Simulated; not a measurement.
Input structure:

```xyz
6
Lattice="3.8739 0.0000 0.0000 -1.9369 3.3549 0.0000 0.0000 0.0000 24.1168" Properties=species:S:1:pos:R:3 pbc="T T T"
P     0.0000    0.0000    8.5936
Al    0.0000    2.2366    9.3843
P     0.0000    2.2366   11.7566
Al    1.9369    1.1183   12.4376
P     1.9369    1.1183   14.9449
Al    1.9369    3.3549   15.5232
```

**Describe what this structure looks like.**

It has the composition AlP. With Z = 3, the cell contains 3 Al, 3 P. Al takes three kinds of site: 1b with four P in a tetrahedral arrangement at 2.37 Å; 1c with four P in a distorted tetrahedral arrangement at 2.34 to 2.51 Å; 1a with three P at 2.31 Å. P takes three kinds of site: 1a with three Al in a trigonal pyramidal arrangement at 2.37 Å; 1b with four Al in a tetrahedral arrangement at 2.34 to 2.37 Å; 1c with four Al in a distorted tetrahedral arrangement at 2.31 to 2.51 Å. The contacts within bonding distance build AlP layers parallel to (001).

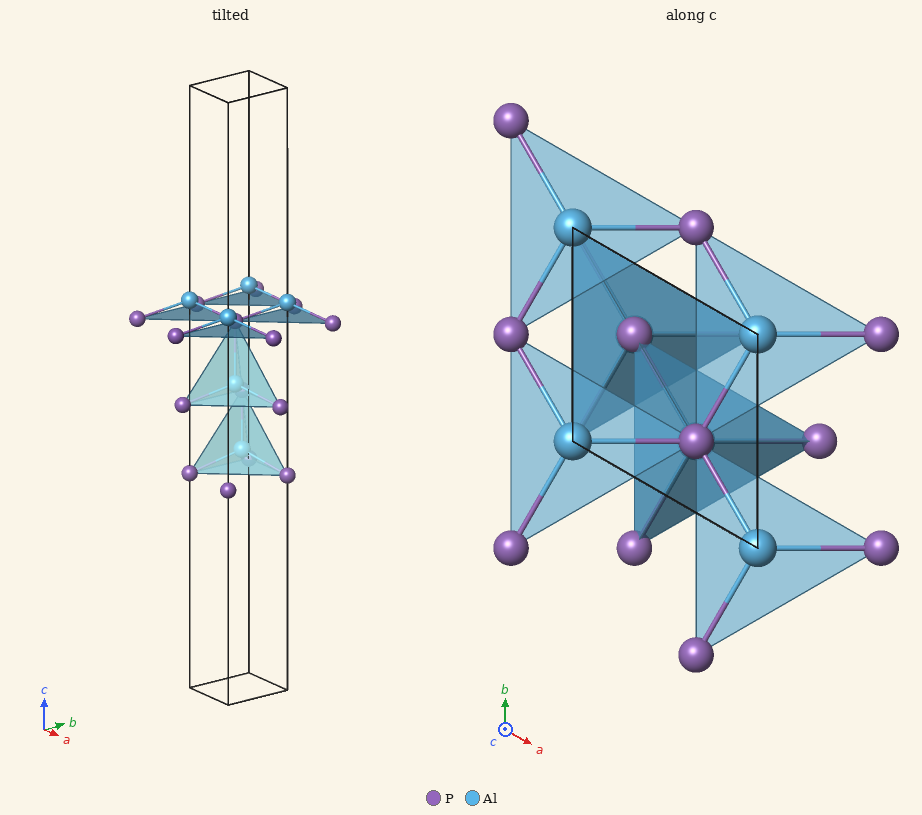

A polyhedral rendering, viewed slightly off an axis and along the c axis. The lines enclose the simulation cell; boundary atoms appear with their images. Some neighbours outside the box are added.

It derives from a structure based on an entry of the Crystallography Open Database, from which, or from its relaxed cell, a slab was cut. The atoms were relaxed in a fixed cell with DFT r2SCAN, scalar-relativistic, plane waves, PAW, but for three held in place.

Some atoms or directions were held in place while the rest relaxed, and force components of up to 1.2 eV/Å remain.

A run of the r2SCAN relaxation behind this (6 atoms in its input) took 16 s on 4 threads of Intel Xeon 6975P-C (Granite Rapids), with a peak memory of 1.3 GiB. Command: `dft run input.yaml --threads 4 --pin off --max-ram 10240MiB --backend cpu --events-out ev --progress --plain --runs-dir out`. The host was shared, and the program was a development build.
